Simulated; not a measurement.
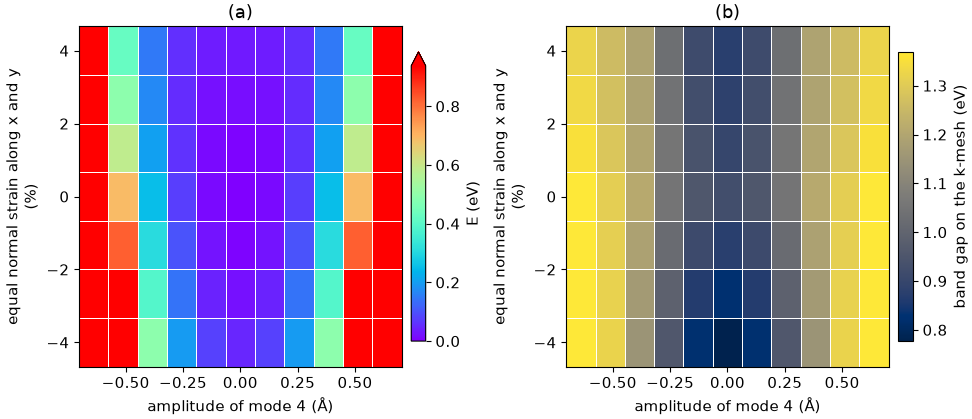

AgCl (Fm-3m, No. 225; 2 atoms in the cell). The energy is mapped over a normal mode and a strain (zone-centre modes of the 2-atom cell of this scan) (x, y and z along the cube axes). The first coordinate is: amplitude of mode 4 (92 cm⁻¹), largest displacement in the unstrained cell; the second: equal normal strain along x and y. Nothing is relaxed (the pattern is fixed in fractional coordinates). The grid has 11 × 7 points; 42 points were computed and 35 follow by symmetry. Points are written as (first, second). Energies are in eV per cell, from the lowest grid point. The calculation used DFT PBE, scalar-relativistic, plane waves, PAW. Settings: cutoff 420 eV, k-mesh 8×8×8, gaussian smearing 0.05 eV, no spin polarisation.

Panel (a) is the energy and panel (b) the computed band gap on the k-mesh on the same grid.

In the figure: one coloured cell a grid point, one colour for all values above the top of the scale.

**How does the band gap on the k-mesh vary over the map, and what is it at the lowest grid point?**

It runs from 0.78 eV at (0.000 Å, −4.00 %) to 1.37 eV at (−0.639 Å, −4.00 %). At the lowest grid point, (0.000 Å, 0.00 %), it is 0.92 eV.

| second ↓, first → | −0.639 | −0.511 | −0.383 | −0.256 | −0.128 | 0.000 | 0.128 | 0.256 | 0.383 | 0.511 | 0.639 |
| --- | --- | --- | --- | --- | --- | --- | --- | --- | --- | --- | --- |
| 4.00 | 1.32 | 1.26 | 1.19 | 1.03 | 0.91 | 0.87 | 0.91 | 1.03 | 1.19 | 1.26 | 1.32 |
| 2.67 | 1.34 | 1.27 | 1.19 | 1.04 | 0.92 | 0.88 | 0.92 | 1.04 | 1.19 | 1.27 | 1.34 |
| 1.33 | 1.35 | 1.29 | 1.20 | 1.05 | 0.94 | 0.90 | 0.94 | 1.05 | 1.20 | 1.29 | 1.35 |
| 0.00 | 1.37 | 1.31 | 1.21 | 1.05 | 0.95 | 0.92 | 0.95 | 1.05 | 1.21 | 1.31 | 1.37 |
| −1.33 | 1.37 | 1.31 | 1.19 | 1.02 | 0.91 | 0.87 | 0.91 | 1.02 | 1.19 | 1.31 | 1.37 |
| −2.67 | 1.37 | 1.32 | 1.17 | 0.99 | 0.87 | 0.82 | 0.87 | 0.99 | 1.17 | 1.32 | 1.37 |
| −4.00 | 1.37 | 1.32 | 1.15 | 0.96 | 0.82 | 0.78 | 0.82 | 0.96 | 1.15 | 1.32 | 1.37 |

Timing: the run behind this (2 atoms in its input) took 3.7 min of wall time on one thread of Arm Neoverse V1. Command: `dft run input.yaml --threads 1 --pin off --max-ram 2048MiB --backend cpu --events-out ev --progress --plain --runs-dir out`. The host was shared with other jobs. The program was a development build.
